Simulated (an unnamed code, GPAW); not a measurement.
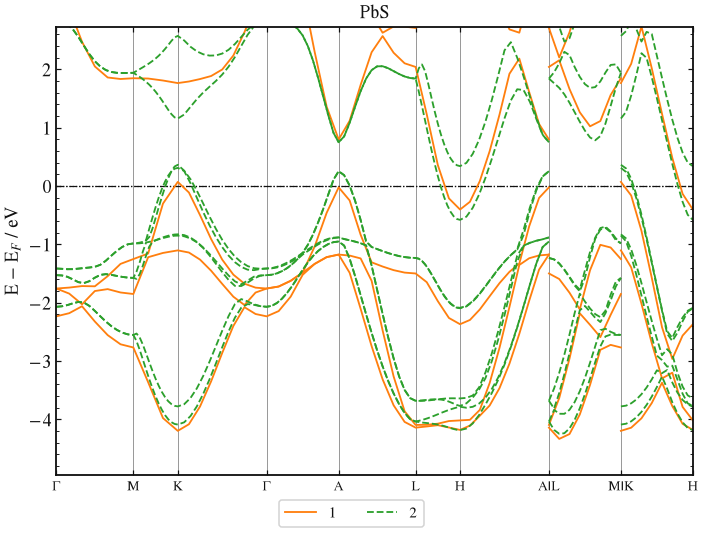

Band structures of PbS, space group P-6m2, 2 atoms in the cell (a = 4.090 Å, c = 3.788 Å (hexagonal axes)), by two methods on the same cell. Each is counted from its own Fermi level.

Which curve is which? The methods: PBE (GPAW), PBE+SOC (unnamed code).

1 is PBE (GPAW); 2 is PBE+SOC (unnamed code). PBE (GPAW) gives a metal and PBE+SOC (unnamed code) gives a metal. Spin-orbit coupling splits levels that are degenerate without it.

Settings. PBE (GPAW): GPAW PAW data sets (gpaw-data 1.2.1), no spin polarisation, no spin-orbit coupling, 6×6×6 k mesh, 600 eV cutoff, Fermi-Dirac smearing of 0.05 eV (GPAW). PBE+SOC (unnamed code): unnamed-code PAW, spin-orbit coupling, no magnetisation, 8×8×7 k mesh, 420 eV cutoff, Fermi-Dirac smearing of 0.05 eV (unnamed code).

The two runs differ in program as well. The usual form of PbS is rocksalt.

The unnamed code was a development build.
